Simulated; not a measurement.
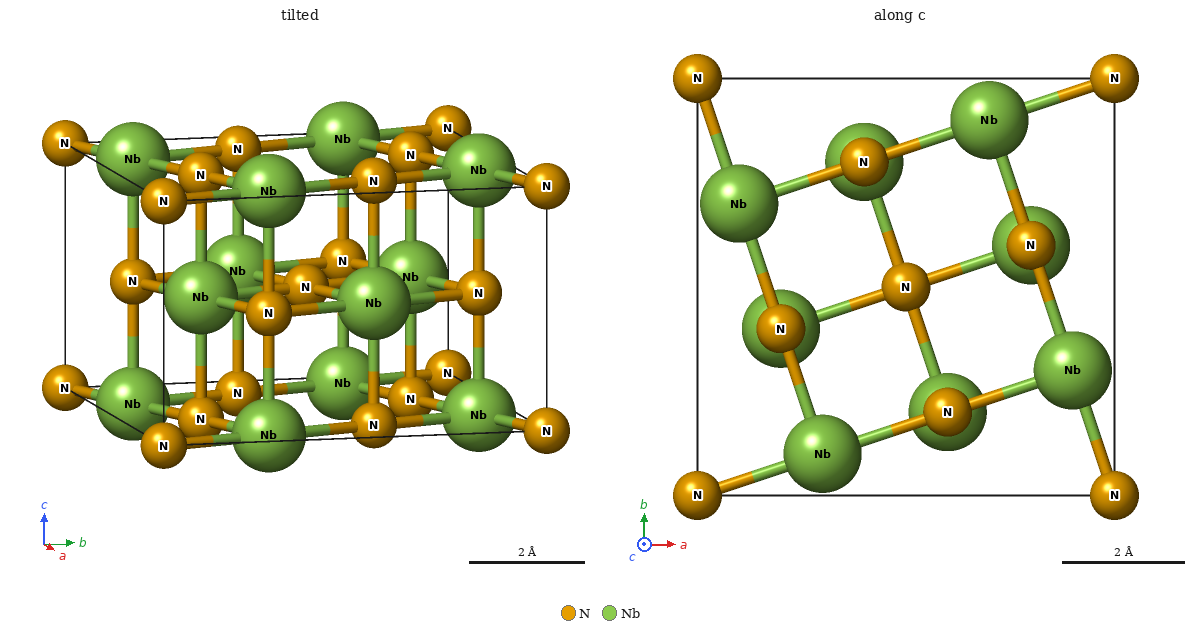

Shown here is a ball-and-stick view of the crystal, taken slightly off an axis and along the c axis. One conventional unit cell is framed, with atoms on its boundary repeated.

What structure is drawn here?

Formula: Nb4N5. Space group: I4/m (No. 87). Lattice: body-centred tetragonal. The cell has 18 atoms, namely 8 Nb, 10 N. Around each Nb lie six N in an octahedral arrangement at about 2.2 Å. N takes two kinds of site: 2a with four Nb in a square planar arrangement at about 2.2 Å; 8h with five Nb in a square pyramidal arrangement at about 2.2 Å. Some metal-metal contacts may not be counted. The bonds build a three-dimensional framework.

The model is a structure as deposited in the Crystallography Open Database, scaled to 100.6 % of the listed volume; its atoms and cell weren't optimised. It went into a calculation with the program.

At this level of theory the cell isn't at rest (forces up to 1.9 eV/Å), so its distances can differ from those at equilibrium, the more so the softer the solid.

Run time: the run behind this (9 atoms in its input) needed 93 s of wall time on one thread (processor not recorded). The program was a development build.
